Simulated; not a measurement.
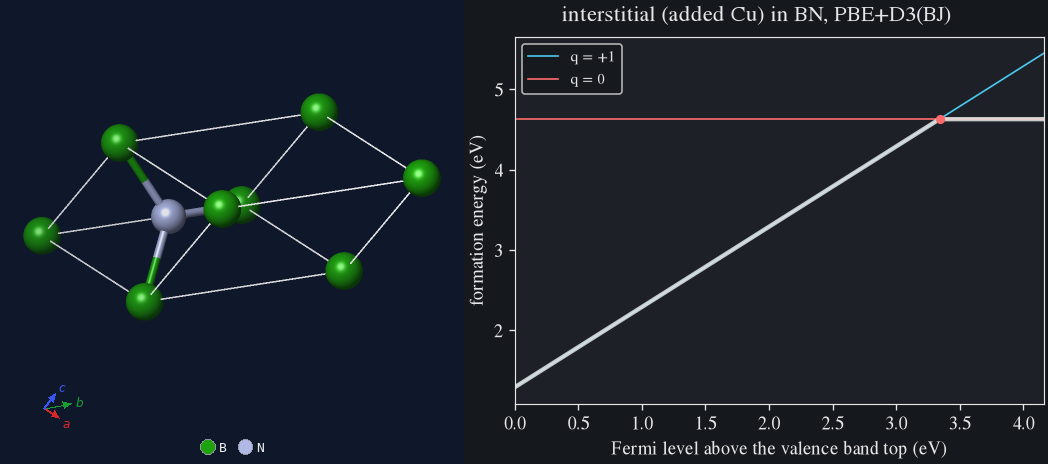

Formation energy of each charge state against the Fermi level for interstitial (added Cu) in BN. The thick line follows the lowest charge state; the axis spans the host's computed gap. The cell is drawn beside the plot.

The stable charge changes at 3.34 eV (+1/0) above the valence band top. Of the charges run, the lowest is +1 at the valence band top, +1 at mid-gap and 0 at the conduction band bottom, 4.16 eV higher. With the Fermi level at mid-gap the formation energy is 3.4 eV against the elements' standard states.

Computed with an electronic-structure code: charge states of a point defect in a periodic supercell, each relaxed, energies over the elements' standard states with the Fermi level at the host's valence band top, point-charge and potential alignment terms added, no band filling term, levels over that top; plane waves with PAW datasets; energies extrapolated to zero smearing. Level: PBE with D3(BJ), allowed.

```csv
setting,value
host atoms in supercell,48
wave cutoff,420 eV
k mesh,2×2×2
occupations,Gaussian
smearing width,0.01 eV
k shift,"(0, 0, 0) (mesh steps)"
start displacement,0 Å
defect kind,interstitial
added element,Cu
defect place,"(0.4375, 0.5, 0.625) (fraction of the host cell vector)"
host gap,4.161 eV
static dielectric xx yy zz,"(6.6, 6.6, 3.09)"
```

The given structure:
```xyz
2
Lattice="1.2531 0.7235 3.2949 -1.2531 0.7235 3.2949 0.0000 -1.4469 3.2949" Properties=species:S:1:pos:R:3 pbc="T T T"
B     0.0000    0.0001    9.8817
N     0.0000    0.0000    3.2886
```

Note: charged cell in a neutralising background; coarse k mesh; fractional moment from partly filled bands; moments loosely converged; narrow smearing for a metal; small supercell; starting moments lost; symmetry that the supercell leaves at the site kept.

Wall times: PBE+D3(BJ) single point (48 atoms), 5.4 s; PBE+D3(BJ) relaxation (2 runs, 49 atoms), 4.6 to 13 min each. They ran on 4 threads of Arm Neoverse V2. Launch command: `dft run input.yaml --threads 4 --pin off --max-ram 10240MiB --backend cpu --events-out ev --progress --plain --runs-dir out`. Each time covers all that its run computed. The machines were shared, so the times are rough. The program was a development build.
